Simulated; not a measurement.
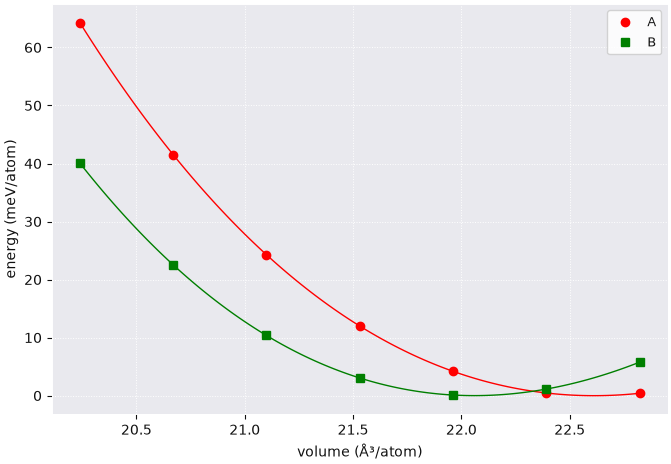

The figure compares two calculations of the energy against volume, each curve from its own zero. The first is for As, space group R-3m (No. 166).

The cell holds 2 atoms.

Calculation: plane-wave DFT, no spin polarisation; energies at scaled volumes of the given cell, shape and fractions fixed, counted from the fit's minimum, third-order Birch-Murnaghan fit. Level: r2SCAN.

k mesh 9×9×9; occupations Fermi–Dirac; smearing width 0.05 eV; potentials built-in PAW; wave cutoff 500 eV; density cutoff 2000 eV.

In the second, the level changes from r2SCAN to PBE. The second calculation uses wave cutoff 420.0 eV.

Which of A and B is the second calculation, and what did the change do?

A. The equilibrium volume rises from 22.06 to 22.61 Å³/atom (+2.5 %) and the bulk modulus falls from 74.0 to 68.4 GPa (−7.6 %).

For both, limits of the calculation: the atomic fractions, and in a volume scan the shape, are frozen while scaling, which makes layered, chain and framework solids too stiff.

V0 and the bulk modulus come from third-order Birch–Murnaghan fits.

Wall time of the runs with 2 atoms in the input: PBE single point (7 runs), 1.9 to 2.9 s each; r2SCAN single point (7 runs), 4.5 to 6.2 s each; PBE equation of state, 16 s; r2SCAN equation of state, 36 s. They ran on 2 threads of Arm Neoverse V1. This isn't a like-for-like benchmark. The hosts were shared, so the times are rough. The program was a development build.
